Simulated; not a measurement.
## Mo: single-point calculation

System: Mo (slab, 6 atoms in the cell).
Method: DFT PBE, scalar-relativistic, plane waves, PAW, PAW set soft_1, no spin polarisation.

The structure derives from an entry of the Crystallography Open Database. Figures and captions count atoms from 1; the log counts them from 0 in places.

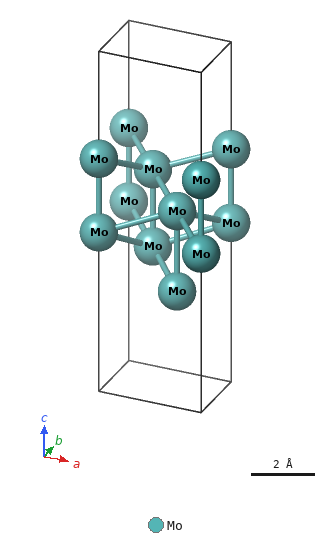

Figure 1. The structure (ball-and-stick view of the cell of the calculation, with the vacuum cut short, seen slightly off an axis). An atom can appear more than once, as a periodic image.

Input
```yaml
crystal:
  lattice:
    - [4.4695765303, 0.0, 0.0]
    - [-2.2347882651, 3.8707668194, 0.0]
    - [0.0, 0.0, 20.8595667262]
  atoms:
    - { symbol: Mo, position: [0.6666666667, 0.3333333333, 0.1917585371] }
    - { symbol: Mo, position: [0.3333333333, 0.6666666667, 0.23549619] }
    - { symbol: Mo, position: [0.0, 0.0, 0.2792338429] }
    - { symbol: Mo, position: [0.6666666667, 0.3333333333, 0.3191171057] }
    - { symbol: Mo, position: [0.3333333333, 0.6666666667, 0.3580407041] }
    - { symbol: Mo, position: [0.0, 0.0, 0.3959606081] }
basis:
  ecutwfc: 420
kpoints:
  mp_grid: { grid: [6, 6, 1] }
hamiltonian:
  xc: pbe
  pseudopotentials: { kind: paw, paw: { folder: soft_1 } }
scf:
  occupations: { method: gaussian, width: 0.1 }
output:
  forces: true
  eigenvalues: true
  write_density: true
  write_potential: true
  elf: true
  volumetric_format: npy
efield:
  axis: 3
  dipole_correction: true
  ramp_width: 0.04
```

Launch command:
```bash
dft run input.yaml --threads 2 --pin off --max-ram 6144MiB --backend cpu --events-out ev --progress --plain --runs-dir out
```

Log
```
Engine: dft, aarch64-unknown-linux-gnu
Pseudopotentials: kind: paw
Pseudopotential: Mo, paw, valence charge 14, recommended cutoff 420 eV (normal), [file]
Functional definition: PBE
  parameter kappa = 0.804
  parameter beta = 0.06672455060314922
  exchange = pbe_x(kappa = kappa, mu = beta*pi^2/3)
  correlation = pbe_c(beta = beta)
Crystal: 6 atoms, lattice volume = 360.885 Å³
Basis set: ecut = 420 eV, 7071 PW (Γ), exchange–correlation on 60×60×288 points (8 copies of the dense FFT grid, shifted against one another)
Bands: 51, of which v1, the nominal top of the filled ones, is band 42 counted from 1 (41 counted from 0)
Symmetry: 6 space group operations
Space group: P3m1 (ITA 156), of the structure as read, at distance tolerance 7.1e-5 Å
k-points: 7 of 36 (time reversal used)
Non-local potential: Mo, projectors of the file, l = 0: 3, l = 1: 2, l = 2: 2, l = 3: 1
PAW form: soft (Blöchl's): semilocal exchange-correlation on the pseudo side does not see the compensation charge
PAW one-centre angular grid: Mo, 590 points (default); XC on 64 Gauss nodes
Initial density: superposition of atomic densities (neutral atoms: chi_scale 0, normalization atom)
Initial wavefunctions: pseudopotential atomic-orbital guess
Functional: x = pbe(κ = 0.804, μ = 0.2195149727645171), c = pbe(β = 0.06672455060314922)
SCF iter   1: F=—  HF=-29735.371042 eV  |F-HF|=—  |Δ(HF+E_count)|=         —  Δρ=5.54e-2  dr2=3.89e1  ethr=3.10e-3  p=-0.000 e·Å  D=-7.07e-7 V/Å  ΔV_dip=0.00 eV  dr2_dipole=5.12e-1  V_vac-E_F(+/−)=5.84/5.84 eV  ⟨swp⟩=9.0  Hψ=1701  notcnv=0
efield: sawtooth ramp at fractional position 0.7739 (placed from the atoms, in the widest stretch of the axis that holds none; the zero of the levels goes with the place), width 0.0400; the density the first Hamiltonian is built on has a dipole p = -0.000 e·Å; the dipole correction subtracts the counter field D = -7.07e-7 V/Å, which shifts the + side's vacuum level by +0.00 eV against the − side's; the planar-averaged density in the ramp window peaks in size at 2.2e-6 e/Å³
preconditioner: auto → LDOS  [metal: Δε(μ)=0.071 eV  Ē_g=4.188 eV  σ=0.100 eV  W_gap=0.38  n_scr=68 (ndim 8)  ℏωp=11.7 eV  f_vac=0.621  D(μ)=4.64/eV (n_scr^D=10)  β→1.0]
SCF iter   2: F=—  HF=-29737.188608 eV  |F-HF|=—  |Δ(HF+E_count)|=    1.82e0  Δρ=6.55e-2  dr2=9.21e1  ethr=3.10e-3  p=-0.122 e·Å  D=-6.10e-2 V/Å  ΔV_dip=1.27 eV  dr2_dipole=3.34e0  V_vac-E_F(+/−)=3.40/2.13 eV  ⟨swp⟩=4.6  Hψ=997  notcnv=0  defer=14  recentre
SCF iter   3: F=—  HF=-29729.872020 eV  |F-HF|=—  |Δ(HF+E_count)|=    7.32e0  Δρ=1.70e-2  dr2=4.76e0  ethr=3.10e-3  p=-0.018 e·Å  D=-9.12e-3 V/Å  ΔV_dip=0.19 eV  dr2_dipole=5.66e-2  V_vac-E_F(+/−)=4.86/4.67 eV  ⟨swp⟩=4.1  Hψ=962  notcnv=0  defer=17
SCF iter   4: F=—  HF=-29729.395883 eV  |F-HF|=—  |Δ(HF+E_count)|=   4.76e-1  Δρ=3.31e-3  dr2=9.70e-2  ethr=3.10e-3  p=-0.024 e·Å  D=-1.22e-2 V/Å  ΔV_dip=0.25 eV  dr2_dipole=1.62e-3  V_vac-E_F(+/−)=4.20/3.94 eV  ⟨swp⟩=2.3  Hψ=520  notcnv=0  defer=17
SCF iter   5: F=—  HF=-29729.391815 eV  |F-HF|=—  |Δ(HF+E_count)|=   4.07e-3  Δρ=1.47e-3  dr2=2.32e-2  ethr=1.15e-4  p=-0.023 e·Å  D=-1.16e-2 V/Å  ΔV_dip=0.24 eV  dr2_dipole=1.48e-3  V_vac-E_F(+/−)=4.00/3.76 eV  ⟨swp⟩=4.0  Hψ=789  notcnv=0  defer=17
SCF iter   6: F=—  HF=-29729.391360 eV  |F-HF|=—  |Δ(HF+E_count)|=   4.55e-4  Δρ=6.38e-4  dr2=3.56e-3  ethr=2.76e-5  p=-0.021 e·Å  D=-1.06e-2 V/Å  ΔV_dip=0.22 eV  dr2_dipole=2.69e-4  V_vac-E_F(+/−)=3.93/3.71 eV  ⟨swp⟩=2.0  Hψ=472  notcnv=0  defer=17
SCF iter   7: F=—  HF=-29729.391139 eV  |F-HF|=—  |Δ(HF+E_count)|=   2.20e-4  Δρ=1.83e-4  dr2=7.96e-4  ethr=4.23e-6  p=-0.020 e·Å  D=-9.95e-3 V/Å  ΔV_dip=0.21 eV  dr2_dipole=4.07e-5  V_vac-E_F(+/−)=3.89/3.68 eV  ⟨swp⟩=2.0  Hψ=451  notcnv=0  defer=17
SCF iter   8: F=—  HF=-29729.391147 eV  |F-HF|=—  |Δ(HF+E_count)|=   7.91e-6  Δρ=8.05e-5  dr2=1.16e-4  ethr=9.48e-7  p=-0.020 e·Å  D=-9.90e-3 V/Å  ΔV_dip=0.21 eV  dr2_dipole=7.40e-7  V_vac-E_F(+/−)=3.87/3.66 eV  ⟨swp⟩=2.0  Hψ=414  notcnv=0  defer=17
SCF iter   9: F=—  HF=-29729.391154 eV  |F-HF|=—  |Δ(HF+E_count)|=   7.03e-6  Δρ=2.91e-5  dr2=7.65e-6  ethr=1.38e-7  p=-0.020 e·Å  D=-9.81e-3 V/Å  ΔV_dip=0.20 eV  dr2_dipole=1.39e-7  V_vac-E_F(+/−)=3.85/3.65 eV  ⟨swp⟩=2.1  Hψ=467  notcnv=0  defer=17
SCF iter  10: F=—  HF=-29729.391676 eV  |F-HF|=—  |Δ(HF+E_count)|=   5.22e-4  Δρ=1.19e-5  dr2=1.67e-6  ethr=9.11e-9  p=-0.020 e·Å  D=-9.79e-3 V/Å  ΔV_dip=0.20 eV  dr2_dipole=2.05e-7  V_vac-E_F(+/−)=3.85/3.64 eV  ⟨swp⟩=2.1  Hψ=493  notcnv=0  defer=17
SCF iter  11: F=—  HF=-29729.391677 eV  |F-HF|=—  |Δ(HF+E_count)|=   4.49e-7  Δρ=5.29e-6  dr2=2.21e-7  ethr=1.99e-9  p=-0.020 e·Å  D=-9.78e-3 V/Å  ΔV_dip=0.20 eV  dr2_dipole=1.31e-8  V_vac-E_F(+/−)=3.85/3.64 eV  ⟨swp⟩=2.3  Hψ=507  notcnv=0  defer=17
SCF iter  12: F=-29729.391677 eV  HF=-29729.391677 eV  |F-HF|=1.08e-9  |Δ(HF+E_count)|=   2.19e-8  Δρ=1.12e-6  dr2=1.07e-8  ethr=1.19e-10  p=-0.019 e·Å  D=-9.78e-3 V/Å  ΔV_dip=0.20 eV  dr2_dipole=4.36e-10  V_vac-E_F(+/−)=3.85/3.64 eV  ⟨swp⟩=22.9  Hψ=3226  notcnv=0
SCF 1 converged in 12 iterations: F = -29729.391677 eV  dr2 = 1.07e-8
  greatest PAW one-centre occupation: 0.999 electrons in one spin orbital (limit 2), on the Mo atom at site 4 (counted from 0), in its partial waves of l = 0
```

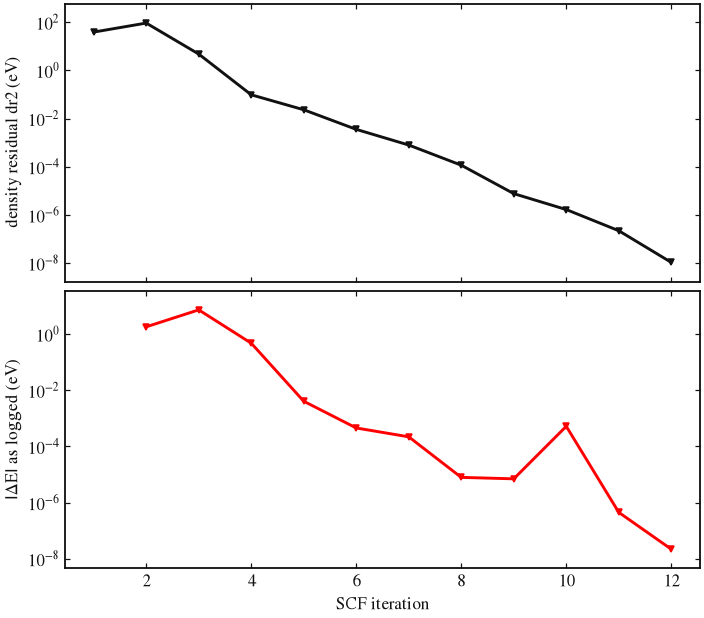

Figure 2. Convergence of the self-consistent field: density residual dr2 and size of the energy change against the SCF iteration. The residual comes down, with one marked jump up, by a factor of about 2.5, at step 2.

```
SCF converged after 12 iterations
Free energy (F): -29729.391677 eV
Harris-Foulkes:  -29729.391677 eV  (|F-HF|=1.08e-9)
Internal energy: -29729.338922 eV  (E = F + TS)
E sigma→0 (E₀):  -29729.365299 eV
Entropy (-TS):   -0.052754 eV (-8.792 meV/atom)
Fermi energy:    2.748475 eV
Dipole field:    D = -0.009755 V/Å  (p = -0.019456 e·Å, saw-weighted, corrected)
Work function:   Φ+ = 3.8463 eV   Φ− = 3.6428 eV
Levels:          The Fermi level and band energies are counted from a zero that moves with the ramp; work functions are not
--- Per-component energies (eV) ---
  E_band       = -1845.347836
  E_kinetic    = 2525.288563
  E_local      = -77355.864292  (includes V_loc(G=0)·N_el)
  E_nonlocal   = 898.857262
  E_hartree    = 37177.810529
  E_xc         = -1048.908293
  E_vxc        = -1306.662183  (∫ρ·V_xc dr)
  E_paw        = -19273.617292  (= ΣΔE_a)
  E_vpaw       = -962.651944  (= ΣTr[D̂ρ^β])
  E_aug_tail   = 0.000301  (compensation charges beyond the density's cutoff)
  E_efield     = 0.000095  (sawtooth field / dipole correction)
  E_vefield    = 0.047053  (∫n·V_field dr)
  E_ewald      = 27347.094205
  E_smearing   = -0.052754  (= −TS)
  E_closure    = 0.000000  (closes the sum)
  Σ components = -29729.391677   (vs F -29729.391677, Δ=0.00e0)
--- Forces (eV/Å), atoms counted from 1 ---
  atom   1  Mo     0.00000000     0.00000000     1.46053638
  atom   2  Mo    -0.00000000     0.00000000    -0.23090148
  atom   3  Mo    -0.00000000    -0.00000000    -1.33347119
  atom   4  Mo    -0.00000000    -0.00000000    -0.08735305
  atom   5  Mo     0.00000000    -0.00000000     0.06008266
  atom   6  Mo     0.00000000     0.00000000     0.13106854
  max |Σ_I F_I| component: 3.82e-5 eV/Å
--- Band table (eV; the first three rows and the last of 7) ---
  k-point 0: bands = ["-58.4100", "-58.1819", "-58.1319", "-58.0986", "-57.9555", "-57.8877", "-32.8806", "-32.7368", "-32.7368", "-32.7005", "-32.6224", "-32.6224", "-32.5155", "-32.3613", "-32.3613", "-32.0506", "-32.0506", "-31.9602", "-31.8709", "-31.7556", "-31.7556", "-31.6705", "-31.6705", "-31.6641", "-3.3057", "-1.9378", "-1.9378", "-0.9438", "-0.2007", "-0.2007", "0.1224", "0.1224", "0.1224", "0.2651", "0.8225", "0.8225", "1.0143", "1.5126", "1.5126", "1.5338", "1.5338", "1.7531", "2.6693", "3.8907", "3.8907", "4.0067", "4.0067", "4.2697", "4.4763", "4.4763", "4.8435"]
  k-point 1: bands = ["-58.3888", "-58.1818", "-58.1395", "-58.0976", "-57.9610", "-57.8980", "-32.9232", "-32.8678", "-32.8081", "-32.7160", "-32.5497", "-32.5247", "-32.4632", "-32.3405", "-32.2913", "-32.0352", "-32.0296", "-31.9615", "-31.8731", "-31.8042", "-31.7562", "-31.7186", "-31.6686", "-31.6492", "-2.9589", "-1.7551", "-1.7239", "-1.0992", "-0.5525", "-0.3193", "-0.2442", "-0.0031", "0.2361", "0.3692", "0.8445", "0.9468", "1.1739", "1.4069", "1.6829", "1.8523", "1.9272", "2.1206", "2.8265", "3.5575", "3.6214", "3.9959", "4.0712", "4.3251", "4.3381", "4.4341", "4.7628"]
  k-point 2: bands = ["-58.3331", "-58.2004", "-58.1542", "-58.0873", "-57.9737", "-57.9202", "-33.0083", "-32.9953", "-32.8217", "-32.6815", "-32.5802", "-32.5110", "-32.2870", "-32.2441", "-32.1616", "-32.1446", "-32.0091", "-31.9840", "-31.9102", "-31.8215", "-31.7614", "-31.7431", "-31.6636", "-31.6403", "-2.1784", "-1.6113", "-1.3044", "-1.1300", "-0.7322", "-0.3588", "-0.3262", "0.1361", "0.2562", "0.3959", "0.6960", "0.7082", "1.0159", "1.4036", "1.5719", "2.3636", "2.4371", "2.6251", "2.7592", "3.1148", "3.7928", "3.8428", "4.0033", "4.1202", "4.5008", "4.5059", "4.7018"]
  k-point 6: bands = ["-58.2437", "-58.2426", "-58.1892", "-58.0693", "-57.9876", "-57.9383", "-33.0492", "-32.9691", "-32.8195", "-32.6546", "-32.6438", "-32.5558", "-32.3522", "-32.2395", "-32.1325", "-32.0374", "-32.0134", "-31.9332", "-31.9269", "-31.8123", "-31.7698", "-31.7254", "-31.7021", "-31.6218", "-1.5361", "-1.4342", "-1.3420", "-1.0601", "-0.9549", "-0.8507", "0.3157", "0.3556", "0.3808", "0.5967", "0.7339", "0.8605", "1.5259", "1.5446", "1.7101", "2.0890", "2.1793", "2.5494", "2.9512", "3.3087", "3.3913", "3.4341", "3.7097", "3.7354", "4.0282", "4.1042", "4.3760"]
```

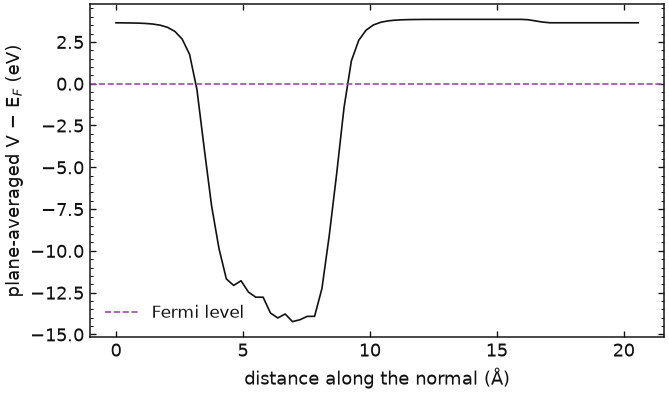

Figure 3. Plane average of the electrostatic potential energy of an electron across the cell, from the Fermi level. The vacuum level lies 3.85 eV above the Fermi level on the upper side and 3.64 eV on the lower.

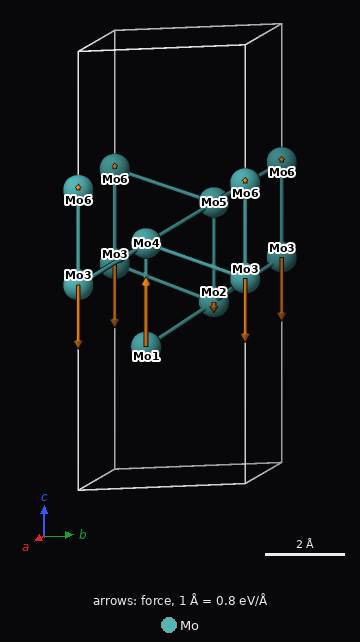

Figure 4. Forces on the atoms as orange arrows (ball-and-stick view of the cell of the calculation, with the vacuum cut short, seen slightly off an axis; atoms are numbered from 1 in the order of the input); the smallest are left out. The largest act on Mo1 (1.46 eV/Å); Mo3 (1.33 eV/Å). The geometry is not a stationary point of this energy.

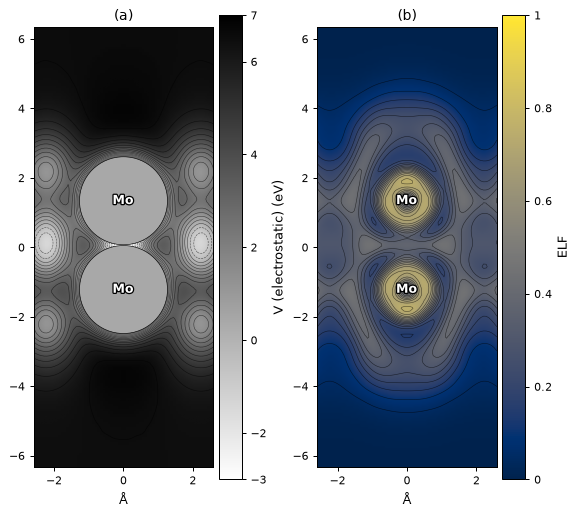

Figure 5. (a) electrostatic potential (local pseudopotential plus Hartree) felt by an electron; (b) ELF on the (010) plane of the calculation cell, a cut from vacuum to vacuum. Grey discs, where drawn, cover atomic cores. Atoms in the plane: Mo. Mo–Mo (2.56 Å): the ELF is about 0.40 at the midpoint, which marks nearly free electrons, as in a simple metal. The strong features right at Mo lie inside the PAW spheres (semicore, d or f shells) and say nothing about bonding. The plotted fields are those of the smooth pseudo-waves, so they aren't physical inside the PAW spheres.

Key numbers

```json
{"quantity": "outcome", "value": "converged"}
{"quantity": "electrons treated", "value": "84"}
{"quantity": "free energy", "value": "−29729.3917 eV"}
{"quantity": "work function, top face", "value": "3.85 eV"}
{"quantity": "work function, bottom face", "value": "3.64 eV"}
{"quantity": "Fermi energy", "value": "2.748 eV"}
{"quantity": "gap on the k-point mesh", "value": "none (metallic)"}
{"quantity": "work function (upper face)", "value": "3.85 eV"}
{"quantity": "largest force (length of the vector)", "value": "1.461 eV/Å"}
{"quantity": "hardware", "value": "2 threads of Arm Neoverse N1, 98 GiB of memory available, shared host"}
{"quantity": "wall time", "value": "17 s (CPU time 33 s)"}
{"quantity": "peak memory", "value": "0.55 GiB"}
```
